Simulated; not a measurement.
Ti$_{2}$AlC: several calculations on one system

### Relaxation

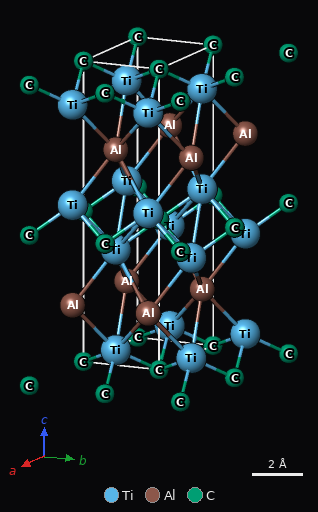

Starting structure of crystalline Ti2AlC (set up in P6_3/mmc). Style: ball-and-stick. Shown: the cell of the calculation, repeated 2 × 2 × 1 with one cell outlined, from a free direction.

Case: biaxial strain in the a-b plane of +3.0 %; c and atoms relaxed.

Theory: DFT r2SCAN, scalar-relativistic, plane waves, PAW.

Input
```yaml
crystal:
  lattice:
    - [3.1463842821, 0.0, 0.0]
    - [-1.573192141, 2.7248487183, 0.0]
    - [0.0, 0.0, 13.4713054974]
  atoms:
    - { symbol: Ti, position: [0.3333333333, 0.6666666667, 0.0831486406] }
    - { symbol: Ti, position: [0.6666666667, 0.3333333333, 0.5831486406] }
    - { symbol: Ti, position: [0.6666666667, 0.3333333333, 0.9168513594] }
    - { symbol: Ti, position: [0.3333333333, 0.6666666667, 0.4168513594] }
    - { symbol: Al, position: [0.3333333333, 0.6666666667, 0.75] }
    - { symbol: Al, position: [0.6666666667, 0.3333333333, 0.25] }
    - { symbol: C, position: [0.0, 0.0, 0.0] }
    - { symbol: C, position: [0.0, 0.0, 0.5] }
basis:
  ecutwfc: 500
kpoints:
  mp_grid: { grid: [12, 12, 4] }
hamiltonian:
  xc: r2scan
scf:
  occupations: { method: gaussian, width: 0.1 }
output:
  forces: true
  stress: true
  eigenvalues: true
relax:
  adjacent_minimum: "off"
  f_tol: 0.008
  max_steps: 40
  cell: { stress_tol: 0.015, fix: [a, b, gamma] }
```

Launched with:
```bash
dft run input.yaml --threads 2 --pin off --max-ram 5120MiB --backend cpu --events-out ev --progress --plain --runs-dir out
```

Question: Predict the outcome.

Answer: The energy falls by 0.4 meV per atom in 2 accepted moves (3 points after the start). Largest force component: 0.00095 eV/Å at the start, 0.0017 eV/Å at the end. The pressure goes from −5.77 to −6.45 GPa. At 1 point the geometry stayed and the basis and grid were re-selected for the new cell (energy shift of less than 0.05 meV per atom at most each time). The largest moves relative to the cell, 0.004 Å, are those of Ti1, Ti2, Ti3 and Ti4. Ti1 goes along −c. Al and C stay in place. The volume changes by +0.6 %, with a = b unchanged at 3.146 Å, c 13.471 → 13.549 Å (+0.6 %). Near-neighbour distances that change, for instance: Ti1–Al6 2.890 → 2.903 Å. The space group stays P6_3/mmc (No. 194).

### Relaxation

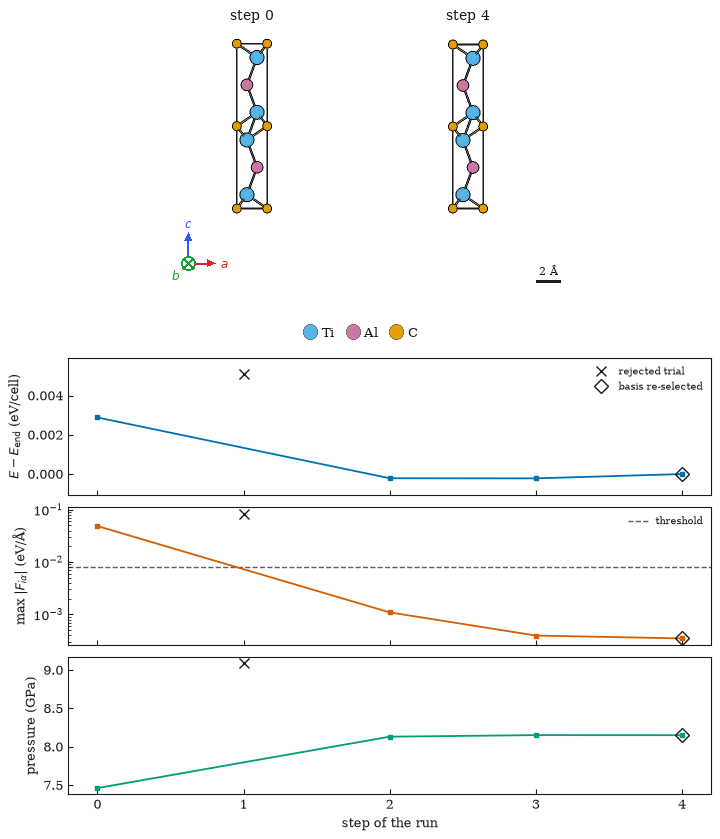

First and last geometry of a relaxation of solid Ti2AlC (set up in P6_3/mmc), with the history of the run. The picture is a ball-and-stick view of the cell of the calculation, seen along the b axis.

Case: biaxial strain in the a-b plane of -3.0 %; c and atoms relaxed.

Computed with DFT r2SCAN, scalar-relativistic, plane waves, PAW. (plane-wave cutoff 500 eV; k-point mesh 12 × 12 × 4; occupations gaussian; smearing width 0.1 eV; no spin polarisation; cell relaxed at fixed a, b, gamma; force threshold 0.008 eV/Å; at most 40 steps)

**What do the curves and the structures tell?**

It converged. The largest moves relative to the cell, 0.005 Å, are those of Ti atoms. Al and C stay in place. The volume changes by −0.5 %, with a = b unchanged at 2.963 Å, c 13.965 → 13.895 Å (−0.5 %). Near-neighbour distances that change, for instance: Al–Ti 2.883 → 2.870 Å. The space group stays P6_3/mmc (No. 194). Over 2 accepted moves (4 points after the start) the energy falls by 2.9 meV per cell of the calculation. Largest force component: 0.049 eV/Å at the start, 0.00035 eV/Å at the end. Pressure: 7.46 GPa at the start and 8.15 GPa at the end. The line search rejected the trial step at point 1 of the run, counted from 0. The SCF was repeated once at an unchanged geometry on a basis and grid sized afresh for the cell, which shifted the energy by 0.2 meV per cell of the calculation at most. The run took 81 s on 2 threads of Arm Neoverse V2 (shared host), peak memory 0.79 GiB.

```json
{"step": "0", "E − E(0), meV/atom": "0.00", "largest force component, eV/Å": "0.0488", "pressure, GPa": "7.46", "volume, Å³/atom": "13.273", "note": ""}
{"step": "1", "E − E(0), meV/atom": "0.27", "largest force component, eV/Å": "0.0842", "pressure, GPa": "9.09", "volume, Å³/atom": "13.117", "note": "rejected"}
{"step": "2", "E − E(0), meV/atom": "-0.39", "largest force component, eV/Å": "0.0011", "pressure, GPa": "8.13", "volume, Å³/atom": "13.208", "note": ""}
{"step": "3", "E − E(0), meV/atom": "-0.39", "largest force component, eV/Å": "0.0004", "pressure, GPa": "8.15", "volume, Å³/atom": "13.207", "note": ""}
{"step": "4", "E − E(0), meV/atom": "-0.36", "largest force component, eV/Å": "0.0003", "pressure, GPa": "8.15", "volume, Å³/atom": "13.207", "note": "same geometry, new basis"}
```

### Series

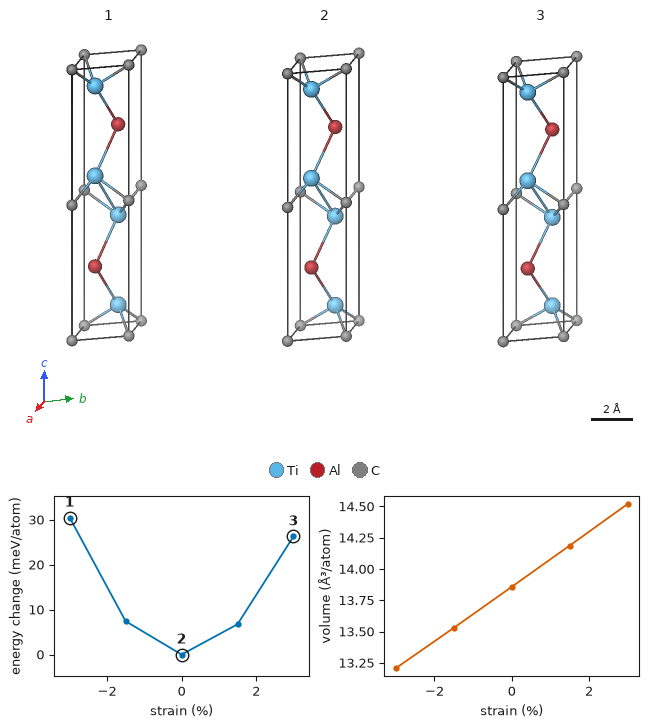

Members of a series of calculations on solid Ti₂AlC (set up in P6_3/mmc), marked on the first curve. Style: ball-and-stick. Shown: the cell of the calculation, slightly off an axis.

Level of theory: DFT r2SCAN, scalar-relativistic, plane waves, PAW. Settings: plane-wave cutoff 500 eV; k-point mesh 12 × 12 × 4; occupations gaussian; smearing width 0.1 eV; no spin polarisation.

**Describe the series.**

Biaxial strain in the a–b plane, c and atoms relaxed. 1 (strain −3.0 %): energy change 30.5 meV/atom, volume 13.21 Å³ per atom. 2 (strain 0.0 %): energy change 0.0 meV/atom, volume 13.86 Å³ per atom. 3 (strain 3.0 %): energy change 26.3 meV/atom, volume 14.52 Å³ per atom. The rest compares 1 with 3. Cell: a = b 2.963 → 3.146 Å (+6.2 %), c 13.895 → 13.549 Å (−2.5 %). Volume +9.9 %. Some distances before and after: Ti–Ti 2.963 → 3.146 Å, Al–Al 2.963 → 3.146 Å, C–Ti 2.072 → 2.135 Å.
